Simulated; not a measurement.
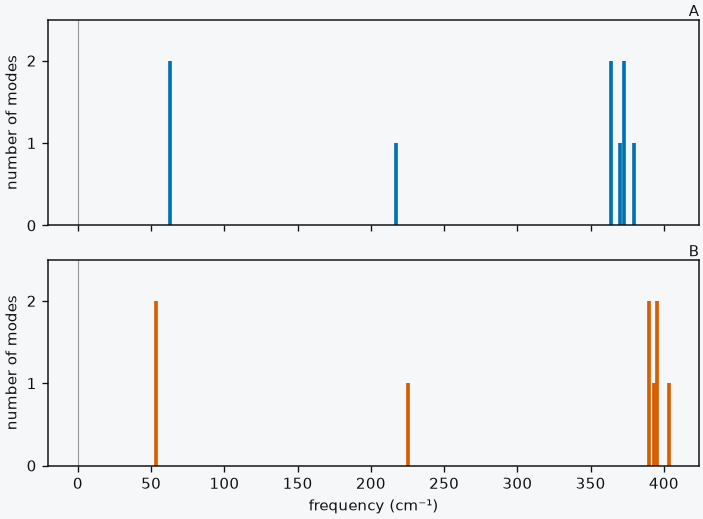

The figure compares two calculations of the zone-centre optical phonon frequencies (the three acoustic modes are left out). The first is for AlAs, space group P6_3mc (No. 186).

Cell as given: a = 3.854 Å, b = 3.854 Å, c = 6.347 Å, α = 90.00°, β = 90.00°, γ = 120.00°; 4 atoms.

Method: harmonic phonon frequencies at the zone centre with atoms at rest in the given cell, without the long-range term of polar modes, the three translations left out, imaginary frequencies are negative; plane waves with PAW datasets, Γ-centred k mesh. Level: LDA, no spin polarisation.

- wave cutoff: 420 eV
- k mesh: 12×12×4
- occupations: fixed
- pressure: 8 GPa
- phonon method: linear response

In the second, the cell is expanded by 5.3 % in volume, to 21.49 Å³/atom, with shape and atoms relaxed (pressure 3 GPa against 8).

**Which of A and B is the second calculation, and what did the change do?**

A. The highest mode falls from 403.6 to 379.8 cm⁻¹ (−5.9 %) and the lowest optical mode rises from 53.5 to 63.2 cm⁻¹ (+18 %). The shift of the highest mode amounts to a Grüneisen parameter of 1.19.

For both, limits of the calculation: response not fully shown to be converged on the k mesh.

Two timed runs behind this (LDA phonon) needed 6.2 min of wall time each, on one thread of Arm Neoverse V1. Launch command: `dft run input.yaml --threads 1 --pin off --max-ram 3072MiB --backend cpu --events-out ev --progress --plain --runs-dir out`. The hosts were shared, so the times are rough. The program was a development build.
